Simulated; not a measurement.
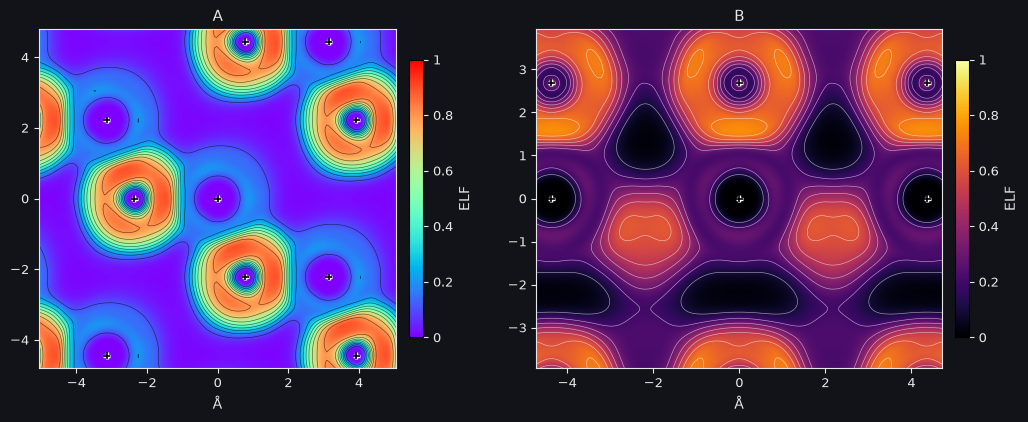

The electron localisation function of 2 systems, each on a plane through atoms (crosses mark nuclei in the plane).

Theory: DFT PBE, scalar-relativistic, plane waves, PAW.

System 1: InAs, the (010) plane of the conventional cell. Space group P6₃mc; a structure from a database of computed crystals, not necessarily the ambient phase.

```
CELL_PARAMETERS angstrom
4.36514 0.00000 0.00000
-2.18257 3.78032 0.00000
0.00000 0.00000 7.17290
ATOMIC_POSITIONS crystal
In 0.66667 0.33333 0.50049
In 0.33333 0.66667 0.00049
As 0.66667 0.33333 0.87501
As 0.33333 0.66667 0.37501
```

System 2: ZnS, the (010) plane of the calculation cell. Space group F-43m; a structure from a database of computed crystals, not necessarily the ambient phase.

```cif
data_structure
_symmetry_space_group_name_H-M 'P 1'
_symmetry_Int_Tables_number 1
_cell_length_a 9.4264
_cell_length_b 9.4264
_cell_length_c 9.4264
_cell_angle_alpha 109.471
_cell_angle_beta 109.471
_cell_angle_gamma 109.471
_cell_volume 644.78
loop_
_atom_site_label
_atom_site_type_symbol
_atom_site_fract_x
_atom_site_fract_y
_atom_site_fract_z
_atom_site_occupancy
Zn1 Zn 0.25000 0.25000 0.50000 1
Zn2 Zn 0.50000 0.25000 0.25000 1
Zn3 Zn 0.75000 0.25000 0.00000 1
Zn4 Zn 0.00000 0.50000 0.50000 1
Zn5 Zn 0.25000 0.50000 0.25000 1
Zn6 Zn 0.00000 0.25000 0.75000 1
Zn7 Zn 0.75000 0.75000 0.50000 1
Zn8 Zn 0.50000 0.50000 0.00000 1
Zn9 Zn 0.75000 0.50000 0.75000 1
Zn10 Zn 0.00000 0.75000 0.25000 1
Zn11 Zn 0.50000 0.00000 0.50000 1
Zn12 Zn 0.25000 0.75000 0.00000 1
Zn13 Zn 0.75000 0.00000 0.25000 1
Zn14 Zn 0.50000 0.75000 0.75000 1
Zn15 Zn 0.00000 0.00000 0.00000 1
Zn16 Zn 0.25000 0.00000 0.75000 1
S1 S 0.25000 0.00000 0.50000 1
S2 S 0.50000 0.00000 0.25000 1
S3 S 0.75000 0.00000 0.00000 1
S4 S 0.00000 0.25000 0.50000 1
S5 S 0.25000 0.25000 0.25000 1
S6 S 0.00000 0.00000 0.75000 1
S7 S 0.75000 0.50000 0.50000 1
S8 S 0.50000 0.25000 0.00000 1
S9 S 0.75000 0.25000 0.75000 1
S10 S 0.00000 0.50000 0.25000 1
S11 S 0.50000 0.75000 0.50000 1
S12 S 0.25000 0.50000 0.00000 1
S13 S 0.75000 0.75000 0.25000 1
S14 S 0.50000 0.50000 0.75000 1
S15 S 0.00000 0.75000 0.00000 1
S16 S 0.25000 0.75000 0.75000 1
```

Match each panel to its system.

Panel A is system 2, ZnS: the plane holds Zn and S. Zn–S (2.36 Å): the ELF peaks at about 0.90 in the valence shell of S, 0.9 Å from its nucleus, and is about 0.55 at the midpoint. Panel B is system 1, InAs: the plane holds In and As. In–As (2.69 Å): the ELF peaks at about 0.75 between the atoms.

Wall time of the runs: PBE single point (32 atoms), 16 s on 4 threads of Arm Neoverse V1; PBE cell relaxation (4 atoms), 85 s on one thread of Intel Xeon Platinum 8488C (Sapphire Rapids). Launch command of the longer: `dft run input.yaml --threads 1 --pin off --max-ram 2560MiB --backend cpu --events-out ev --progress --plain --runs-dir out`. This isn't a like-for-like benchmark. The hosts were shared, so the times are rough. The program was a development build.
